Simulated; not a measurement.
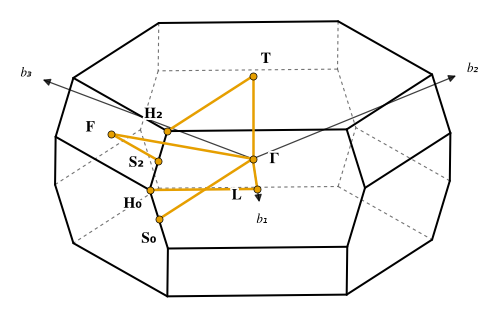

The figure shows the first Brillouin zone with its special points and a band path. Crystal: TaTiC2, the geometry relaxed at fixed volume with DFT PBE, scalar-relativistic, plane waves, PAW. All values are computed from the atomic coordinates in the standard setting (tolerance 0.002 Å).

Labels and path follow the convention of Hinuma et al. (2017), as computed by seekpath; the arrows show the directions of the reciprocal primitive vectors b₁, b₂, b₃.

**What lattice type do the shape and the labels point to?**

A rhombohedral lattice (hR; extended symbol hR1). The zone is a truncated octahedron in its combinatorial type: 14 faces (6 with 4 edges, 8 with 6 edges), 36 edges, 24 vertices.

**Write the standard path through the labelled points.**

Γ–T–H₂ | H₀–L–Γ–S₀ | S₂–F–Γ

The PBE fixed-volume relaxation behind this (4 atoms in its input) took 1.7 min of wall time on one thread of Intel Xeon Platinum 8175M (Skylake/Cascade Lake). The host was shared, so the time is rough. The program was a development build.
